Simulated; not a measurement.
**Run report: Ge, geometry relaxation (part 1 of 2)**

Ge (I4₁/amd, 2 atoms in the cell), computed with DFT, LDA, plane waves, PAW, Ueff = 20 eV on Ge p, no spin polarisation.

The structure derives from a Materials Project entry. Some settings of this run were made unusual or wrong on purpose.

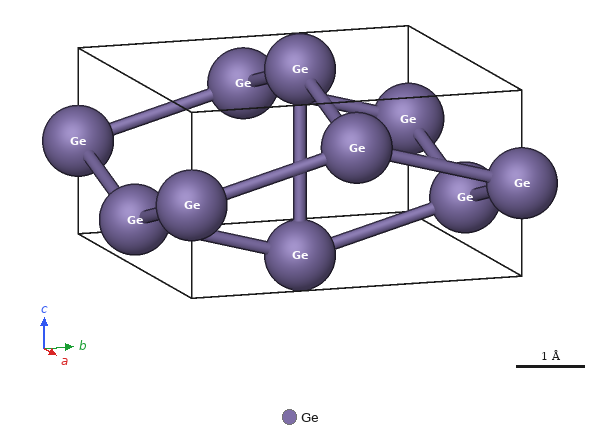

Figure 1. The structure as given in the input (ball-and-stick view of the cell 2 times as large as that of the calculation, set on its symmetry axes, seen slightly off an axis). Near neighbours in the crystal (not all of them lie inside the picture): Ge has 6 Ge at 2.67 to 2.79 Å.

### The input
```yaml
crystal:
  lattice:
    - [-2.574489719, 2.574489719, 1.3974126432]
    - [2.574489719, -2.574489719, 1.3974126432]
    - [2.574489719, 2.574489719, -1.3974126432]
  atoms:
    - { symbol: Ge, position: [0.25, 0.75, 0.5] }
    - { symbol: Ge, position: [0.5, 0.5, 0.0] }
basis:
  ecutwfc: 420
kpoints:
  mp_grid: { grid: [16, 16, 16] }
hamiltonian:
  xc: lda
  hubbard: { sites: [{ species: Ge, l: p, u_eff: 20.0 }] }
scf:
  occupations: { method: gaussian, width: 0.1 }
  max_iter: 50
output:
  forces: true
  eigenvalues: true
  stress: true
relax:
  adjacent_minimum: "off"
  f_tol: 0.005
  max_steps: 80
  cell: { stress_tol: 0.05 }
```

Run on 1 thread of Arm Neoverse V2, 128 GiB of memory available, shared host.

Run as:
```bash
dft run input.yaml --threads 1 --pin off --max-ram 2560MiB --backend cpu --events-out ev --progress --plain --runs-dir out
```

### Log
```
The last accepted step is kept in [file] (removed where the run ends without a failure and the disk answers)
Ge: projections on atomic orbitals take those of the free atom [Ar] 3d10 4s2 4p2, of charge +0.00 (hamiltonian.pseudopotentials.projection_atoms); the dataset's partial waves leave at most 1.2e-6 of an orbital's norm unspanned inside its sphere
Engine: dft, aarch64-unknown-linux-gnu
Pseudopotentials: kind: paw
Pseudopotential: Ge, paw, valence charge 14, recommended cutoff 420 eV (normal), Ge.paw
Functional definition: SPW92
  exchange = slater_x
  correlation = pw_c
Crystal: 2 atoms, lattice volume = 37.048 Å³
Basis set: ecut = 420 eV, 733 PW (Γ)
Bands: 18, of which v1, the nominal top of the filled ones, is band 14 counted from 1 (13 counted from 0)
Symmetry: 16 space group operations
Space group: I41/amd (ITA 141), of the structure as read, at distance tolerance 3.3e-5 Å
k-points: 349 of 4096
Non-local potential: Ge, projectors of the file, l = 0: 2, l = 1: 2, l = 2: 3, l = 3: 1
PAW form: soft (Blöchl's): semilocal exchange-correlation on the pseudo side does not see the compensation charge
PAW frozen core: Ge, regenerated for the run's functional, and the local potential with it (the file was generated under x = pbe(κ = 0.804, μ = 0.2195149727645171), c = pbe(β = 0.06672455060314922))
PAW one-centre angular grid: Ge, 590 points (default); XC on 64 Gauss nodes
Initial density: superposition of atomic densities (chi_scale 0.1, normalization cell)
Initial wavefunctions: pseudopotential atomic-orbital guess
Functional: x = slater, c = lda
iter 1 solved again at ethr=1.43e-4 eV; its pass at ethr=3.10e-3 eV (dr2=4.02e-2 eV) is discarded
SCF iter   1: F=—  HF=-8402.139093 eV  |F-HF|=—  |Δ(HF+E_count)|=         —  Δρ=1.28e-2  dr2=4.11e-2  ethr=1.43e-4  ⟨swp⟩=1.0  Hψ=34972  notcnv=0
preconditioner: auto → Kerker (q_TF=auto, 2.604 Å⁻¹)  [metal: Δε(μ)=0.009 eV  Ē_g=25.101 eV  σ=0.100 eV  W_gap=0.05  n_scr=16 (ndim 8)  ℏωp=32.3 eV  f_vac=0.000  D(μ)=0.81/eV (n_scr^D=4)]
SCF iter   2: F=—  HF=-8402.298612 eV  |F-HF|=—  |Δ(HF+E_count)|=   1.60e-1  Δρ=8.38e-3  dr2=2.00e-2  ethr=1.43e-4  ⟨swp⟩=2.3  Hψ=9682  notcnv=0  defer=1
SCF iter   3: F=—  HF=-8402.409713 eV  |F-HF|=—  |Δ(HF+E_count)|=   1.11e-1  Δρ=4.20e-3  dr2=7.18e-3  ethr=7.15e-5  ⟨swp⟩=2.4  Hψ=11620  notcnv=0  defer=8
SCF iter   4: F=—  HF=-8402.442600 eV  |F-HF|=—  |Δ(HF+E_count)|=   3.29e-2  Δρ=4.87e-3  dr2=1.10e-2  ethr=2.56e-5  ⟨swp⟩=2.1  Hψ=12162  notcnv=0  defer=9
SCF iter   5: F=—  HF=-8402.487893 eV  |F-HF|=—  |Δ(HF+E_count)|=   4.53e-2  Δρ=5.92e-3  dr2=1.71e-2  ethr=2.56e-5  ⟨swp⟩=2.0  Hψ=8748  notcnv=0  defer=9
SCF iter   6: F=—  HF=-8402.421942 eV  |F-HF|=—  |Δ(HF+E_count)|=   6.60e-2  Δρ=4.12e-3  dr2=8.02e-3  ethr=2.56e-5  ⟨swp⟩=2.1  Hψ=9568  notcnv=0  defer=7
SCF iter   7: F=—  HF=-8402.355147 eV  |F-HF|=—  |Δ(HF+E_count)|=   6.68e-2  Δρ=1.16e-3  dr2=5.24e-4  ethr=2.56e-5  ⟨swp⟩=2.6  Hψ=11236  notcnv=0  defer=18
SCF iter   8: F=—  HF=-8402.352711 eV  |F-HF|=—  |Δ(HF+E_count)|=   2.44e-3  Δρ=1.03e-3  dr2=3.49e-4  ethr=1.87e-6  ⟨swp⟩=1.7  Hψ=8395  notcnv=0  defer=19
SCF iter   9: F=—  HF=-8402.351923 eV  |F-HF|=—  |Δ(HF+E_count)|=   7.88e-4  Δρ=9.73e-4  dr2=3.02e-4  ethr=1.24e-6  ⟨swp⟩=1.8  Hψ=6911  notcnv=0  defer=19
SCF iter  10: F=—  HF=-8402.350763 eV  |F-HF|=—  |Δ(HF+E_count)|=   1.16e-3  Δρ=6.79e-4  dr2=1.21e-4  ethr=1.08e-6  ⟨swp⟩=2.8  Hψ=12199  notcnv=0  defer=19
SCF iter  11: F=—  HF=-8402.351466 eV  |F-HF|=—  |Δ(HF+E_count)|=   7.03e-4  Δρ=4.69e-4  dr2=8.01e-5  ethr=4.31e-7  ⟨swp⟩=2.0  Hψ=8548  notcnv=0  defer=20
SCF iter  12: F=—  HF=-8402.350501 eV  |F-HF|=—  |Δ(HF+E_count)|=   9.65e-4  Δρ=9.76e-5  dr2=3.70e-6  ethr=2.86e-7  ⟨swp⟩=2.5  Hψ=11096  notcnv=0  defer=21
SCF iter  13: F=—  HF=-8402.350408 eV  |F-HF|=—  |Δ(HF+E_count)|=   9.31e-5  Δρ=4.83e-5  dr2=7.75e-7  ethr=1.32e-8  ⟨swp⟩=2.8  Hψ=12231  notcnv=0  defer=20
SCF iter  14: F=—  HF=-8402.350406 eV  |F-HF|=—  |Δ(HF+E_count)|=   2.34e-6  Δρ=1.79e-5  dr2=1.15e-7  ethr=2.77e-9  ⟨swp⟩=2.0  Hψ=11243  notcnv=0  defer=20
SCF iter  15: F=-8402.350404 eV  HF=-8402.350404 eV  |F-HF|=2.78e-9  |Δ(HF+E_count)|=   1.58e-6  Δρ=2.79e-6  dr2=2.55e-9  ethr=3.57e-10  ⟨swp⟩=6.2  Hψ=25845  notcnv=0
The SCF converged. Along the directions that its mixing steps explored, a Ritz value of the dielectric operator 1 − χ₀K read negative at each of the last 4 readings (its real part and the size of its imaginary part sum to between -1.2 and -0.37).
SCF 1 converged in 15 iterations: F = -8402.350404 eV  dr2 = 2.55e-9
  greatest PAW one-centre occupation: 0.998 electrons in one spin orbital (limit 2), on the Ge atom at site 1 (counted from 0), in its partial waves of l = 2
relax step   1: F+E_penalty+E_count = -8402.35040408 eV  Δ(F+E_penalty+E_count) = +0.000e0 eV  max|allowed force component| = 3.469e-18 eV/Å  Δτ_max = 0.0000 Å  P = +9.529 GPa  Ω = 37.048 Å³  (15 SCF iters, dr2 threshold 1.00e-7 eV, accepted)
Crystal: 2 atoms, lattice volume = 42.267 Å³
Basis set: ecut = 420 eV, 805 PW (Γ)
Initial density: handed on by an earlier stage of this run
Initial wavefunctions: those handed on with the density
iter 1 solved again at ethr=1.80e-5 eV; its pass at ethr=3.10e-3 eV (dr2=5.04e-3 eV) is discarded
SCF iter   1: F=—  HF=-8402.500773 eV  |F-HF|=—  |Δ(HF+E_count)|=         —  Δρ=3.77e-3  dr2=5.16e-3  ethr=1.80e-5  ⟨swp⟩=2.5  Hψ=39330  notcnv=0
preconditioner: auto → Kerker (q_TF=auto, 2.547 Å⁻¹)  [metal: Δε(μ)=0.020 eV  Ē_g=24.318 eV  σ=0.100 eV  W_gap=0.11  n_scr=16 (ndim 8)  ℏωp=30.2 eV  f_vac=0.000  D(μ)=1.24/eV (n_scr^D=4)]
SCF iter   2: F=—  HF=-8402.518096 eV  |F-HF|=—  |Δ(HF+E_count)|=   1.73e-2  Δρ=3.20e-3  dr2=4.12e-3  ethr=1.80e-5  ⟨swp⟩=1.6  Hψ=6793  notcnv=0
SCF iter   3: F=—  HF=-8402.547970 eV  |F-HF|=—  |Δ(HF+E_count)|=   2.99e-2  Δρ=3.88e-3  dr2=7.96e-3  ethr=1.47e-5  ⟨swp⟩=2.0  Hψ=8326  notcnv=0
SCF iter   4: F=—  HF=-8402.560442 eV  |F-HF|=—  |Δ(HF+E_count)|=   1.25e-2  Δρ=4.21e-3  dr2=1.01e-2  ethr=1.47e-5  ⟨swp⟩=1.2  Hψ=8180  notcnv=0
SCF iter   5: F=—  HF=-8402.546631 eV  |F-HF|=—  |Δ(HF+E_count)|=   1.38e-2  Δρ=4.16e-3  dr2=8.69e-3  ethr=1.47e-5  ⟨swp⟩=2.3  Hψ=10953  notcnv=0  defer=3
SCF iter   6: F=—  HF=-8402.519782 eV  |F-HF|=—  |Δ(HF+E_count)|=   2.68e-2  Δρ=2.13e-3  dr2=2.18e-3  ethr=1.47e-5  ⟨swp⟩=2.1  Hψ=11258  notcnv=0  defer=5
SCF iter   7: F=—  HF=-8402.508209 eV  |F-HF|=—  |Δ(HF+E_count)|=   1.16e-2  Δρ=6.10e-4  dr2=1.06e-4  ethr=7.78e-6  ⟨swp⟩=2.6  Hψ=11496  notcnv=0  defer=6
SCF iter   8: F=—  HF=-8402.507566 eV  |F-HF|=—  |Δ(HF+E_count)|=   6.43e-4  Δρ=1.60e-4  dr2=1.01e-5  ethr=3.80e-7  ⟨swp⟩=2.1  Hψ=12099  notcnv=0  defer=4
SCF iter   9: F=—  HF=-8402.507434 eV  |F-HF|=—  |Δ(HF+E_count)|=   1.32e-4  Δρ=8.96e-5  dr2=3.15e-6  ethr=3.59e-8  ⟨swp⟩=2.1  Hψ=7735  notcnv=0  defer=4
SCF iter  10: F=—  HF=-8402.507358 eV  |F-HF|=—  |Δ(HF+E_count)|=   7.66e-5  Δρ=1.60e-5  dr2=1.19e-7  ethr=1.13e-8  ⟨swp⟩=2.9  Hψ=11983  notcnv=0  defer=5
SCF iter  11: F=—  HF=-8402.507356 eV  |F-HF|=—  |Δ(HF+E_count)|=   1.40e-6  Δρ=1.79e-6  dr2=1.18e-9  ethr=4.27e-10  ⟨swp⟩=2.6  Hψ=11327  notcnv=0  defer=9
SCF iter  12: F=—  HF=-8402.507356 eV  |F-HF|=—  |Δ(HF+E_count)|=   2.07e-8  Δρ=3.87e-7  dr2=6.82e-11  ethr=4.23e-12  ⟨swp⟩=3.1  Hψ=12373  notcnv=0  defer=9
SCF iter  13: F=-8402.507356 eV  HF=-8402.507356 eV  |F-HF|=0.00e0  |Δ(HF+E_count)|=  2.18e-11  Δρ=6.96e-8  dr2=1.81e-12  ethr=1.00e-12  ⟨swp⟩=5.6  Hψ=24620  notcnv=0
the search or the solves at the SCF's close seem to have found levels that the self-consistency loop had missed (the run counts 2). By its estimate they hold under 1e-12 electrons; where the run keeps them, the occupations were computed again with them
The SCF converged. Along the directions that its mixing steps explored, a Ritz value of the dielectric operator 1 − χ₀K read negative at each of the last 4 readings (its real part and the size of its imaginary part sum to between -0.59 and -0.14).
SCF 2 converged in 13 iterations: F = -8402.507356 eV  dr2 = 1.81e-12
relax step   2: F+E_penalty+E_count = -8402.50735620 eV  Δ(F+E_penalty+E_count) = -1.570e-1 eV  max|allowed force component| = 3.469e-18 eV/Å  Δτ_max = 0.0000 Å  P = +0.651 GPa  Ω = 42.267 Å³  energy of the carried Pulay correction = -9.499e-4 eV  (13 SCF iters, accepted)
Crystal: 2 atoms, lattice volume = 42.708 Å³
Basis set: ecut = 420 eV, 829 PW (Γ)
iter 1 solved again at ethr=1.30e-6 eV; its pass at ethr=3.10e-3 eV (dr2=3.63e-4 eV) is discarded
SCF iter   1: F=—  HF=-8402.512099 eV  |F-HF|=—  |Δ(HF+E_count)|=         —  Δρ=8.37e-4  dr2=3.66e-4  ethr=1.30e-6  ⟨swp⟩=2.0  Hψ=36801  notcnv=0
preconditioner: auto → Kerker (q_TF=auto, 2.543 Å⁻¹)  [metal: Δε(μ)=0.013 eV  Ē_g=24.390 eV  σ=0.100 eV  W_gap=0.07  n_scr=16 (ndim 8)  ℏωp=30.1 eV  f_vac=0.000  D(μ)=1.22/eV (n_scr^D=4)]
SCF iter   2: F=—  HF=-8402.512690 eV  |F-HF|=—  |Δ(HF+E_count)|=   5.91e-4  Δρ=8.64e-4  dr2=4.20e-4  ethr=1.30e-6  ⟨swp⟩=1.6  Hψ=6581  notcnv=0
SCF iter   3: F=—  HF=-8402.512706 eV  |F-HF|=—  |Δ(HF+E_count)|=   1.61e-5  Δρ=8.37e-4  dr2=3.99e-4  ethr=1.30e-6  ⟨swp⟩=1.0  Hψ=6282  notcnv=0
SCF iter   4: F=—  HF=-8402.512289 eV  |F-HF|=—  |Δ(HF+E_count)|=   4.17e-4  Δρ=6.63e-4  dr2=2.54e-4  ethr=1.30e-6  ⟨swp⟩=1.3  Hψ=6420  notcnv=0
SCF iter   5: F=—  HF=-8402.511409 eV  |F-HF|=—  |Δ(HF+E_count)|=   8.80e-4  Δρ=1.66e-4  dr2=1.50e-5  ethr=9.08e-7  ⟨swp⟩=2.1  Hψ=7596  notcnv=0
SCF iter   6: F=—  HF=-8402.511344 eV  |F-HF|=—  |Δ(HF+E_count)|=   6.51e-5  Δρ=4.90e-5  dr2=5.49e-7  ethr=5.34e-8  ⟨swp⟩=2.1  Hψ=11258  notcnv=0
SCF iter   7: F=—  HF=-8402.511342 eV  |F-HF|=—  |Δ(HF+E_count)|=   1.55e-6  Δρ=1.18e-5  dr2=3.40e-8  ethr=1.96e-9  ⟨swp⟩=2.0  Hψ=11229  notcnv=0
SCF iter   8: F=—  HF=-8402.511342 eV  |F-HF|=—  |Δ(HF+E_count)|=   1.34e-8  Δρ=1.84e-6  dr2=1.43e-9  ethr=1.21e-10  ⟨swp⟩=2.0  Hψ=7696  notcnv=0
SCF iter   9: F=—  HF=-8402.511342 eV  |F-HF|=—  |Δ(HF+E_count)|=  9.28e-10  Δρ=4.03e-7  dr2=5.24e-11  ethr=5.09e-12  ⟨swp⟩=2.0  Hψ=11190  notcnv=0
SCF iter  10: F=-8402.511342 eV  HF=-8402.511342 eV  |F-HF|=1.82e-12  |Δ(HF+E_count)|=  3.64e-12  Δρ=6.09e-8  dr2=1.47e-12  ethr=1.00e-12  ⟨swp⟩=5.0  Hψ=23891  notcnv=0
the search or the solves at the SCF's close seem to have found levels that the self-consistency loop had missed (the run counts 1). By its estimate they hold under 1e-12 electrons; where the run keeps them, the occupations were computed again with them
at k=87 the final solves saw a level below the highest band solved there and did not take it into the band table (ε = 17.1471 eV); see output.eigenvalues in the input reference. By the run's occupations it would hold under 1e-12 electrons
The SCF converged. Along the directions that its mixing steps explored, a Ritz value of the dielectric operator 1 − χ₀K read negative at each of the last 4 readings (its real part and the size of its imaginary part sum to between -0.61 and -0.60).
SCF 3 converged in 10 iterations: F = -8402.511342 eV  dr2 = 1.47e-12
relax step   3: F+E_penalty+E_count = -8402.51134199 eV  Δ(F+E_penalty+E_count) = -3.986e-3 eV  max|allowed force component| = 6.939e-18 eV/Å  Δτ_max = 0.0000 Å  P = +0.078 GPa  Ω = 42.708 Å³  energy of the carried Pulay correction = -1.017e-3 eV  (10 SCF iters, accepted)
Crystal: 2 atoms, lattice volume = 42.771 Å³
iter 1 solved again at ethr=5.84e-8 eV; its pass at ethr=3.10e-3 eV (dr2=1.64e-5 eV) is discarded
SCF iter   1: F=—  HF=-8402.511488 eV  |F-HF|=—  |Δ(HF+E_count)|=         —  Δρ=1.83e-4  dr2=1.79e-5  ethr=5.84e-8  ⟨swp⟩=3.2  Hψ=36712  notcnv=0
preconditioner: auto → Kerker (q_TF=auto, 2.542 Å⁻¹)  [metal: Δε(μ)=0.002 eV  Ē_g=24.401 eV  σ=0.100 eV  W_gap=0.01  n_scr=16 (ndim 8)  ℏωp=30.0 eV  f_vac=0.000  D(μ)=1.17/eV (n_scr^D=4)]
SCF iter   2: F=—  HF=-8402.511516 eV  |F-HF|=—  |Δ(HF+E_count)|=   2.77e-5  Δρ=1.94e-4  dr2=2.16e-5  ethr=5.84e-8  ⟨swp⟩=1.6  Hψ=6611  notcnv=0
SCF iter   3: F=—  HF=-8402.511466 eV  |F-HF|=—  |Δ(HF+E_count)|=   5.02e-5  Δρ=1.34e-4  dr2=9.50e-6  ethr=5.84e-8  ⟨swp⟩=2.0  Hψ=7523  notcnv=0
SCF iter   4: F=—  HF=-8402.511448 eV  |F-HF|=—  |Δ(HF+E_count)|=   1.74e-5  Δρ=3.05e-5  dr2=3.78e-7  ethr=3.39e-8  ⟨swp⟩=2.0  Hψ=7329  notcnv=0
SCF iter   5: F=—  HF=-8402.511448 eV  |F-HF|=—  |Δ(HF+E_count)|=   1.96e-7  Δρ=9.09e-6  dr2=3.40e-8  ethr=1.35e-9  ⟨swp⟩=2.1  Hψ=11236  notcnv=0
SCF iter   6: F=—  HF=-8402.511448 eV  |F-HF|=—  |Δ(HF+E_count)|=   1.81e-7  Δρ=2.83e-6  dr2=4.03e-9  ethr=1.21e-10  ⟨swp⟩=2.1  Hψ=11229  notcnv=0
SCF iter   7: F=—  HF=-8402.511448 eV  |F-HF|=—  |Δ(HF+E_count)|=   2.84e-8  Δρ=5.08e-7  dr2=1.32e-10  ethr=1.44e-11  ⟨swp⟩=3.1  Hψ=12155  notcnv=0
SCF iter   8: F=-8402.511448 eV  HF=-8402.511448 eV  |F-HF|=1.82e-12  |Δ(HF+E_count)|=  6.66e-10  Δρ=6.11e-8  dr2=1.77e-12  ethr=1.00e-12  ⟨swp⟩=6.1  Hψ=28607  notcnv=0
the search or the solves at the SCF's close seem to have found levels that the self-consistency loop had missed (the run counts 1). By its estimate they hold under 1e-12 electrons; where the run keeps them, the occupations were computed again with them
The SCF converged. Along the directions that its mixing steps explored, a Ritz value of the dielectric operator 1 − χ₀K read negative at each of the last 4 readings (its real part and the size of its imaginary part sum to between -0.61 and -0.60).
SCF 4 converged in 8 iterations: F = -8402.511448 eV  dr2 = 1.77e-12
relax step   4: F+E_penalty+E_count = -8402.51144784 eV  Δ(F+E_penalty+E_count) = -1.059e-4 eV  max|allowed force component| = 8.674e-19 eV/Å  Δτ_max = 0.0000 Å  P = +0.003 GPa  Ω = 42.771 Å³  energy of the carried Pulay correction = -1.026e-3 eV  (8 SCF iters, accepted)
Initial wavefunctions: pseudopotential atomic-orbital guess (no wavefunctions were taken with the density)
iter 1 solved again at ethr=4.52e-7 eV; its pass at ethr=3.10e-3 eV (dr2=1.27e-4 eV) is discarded
```
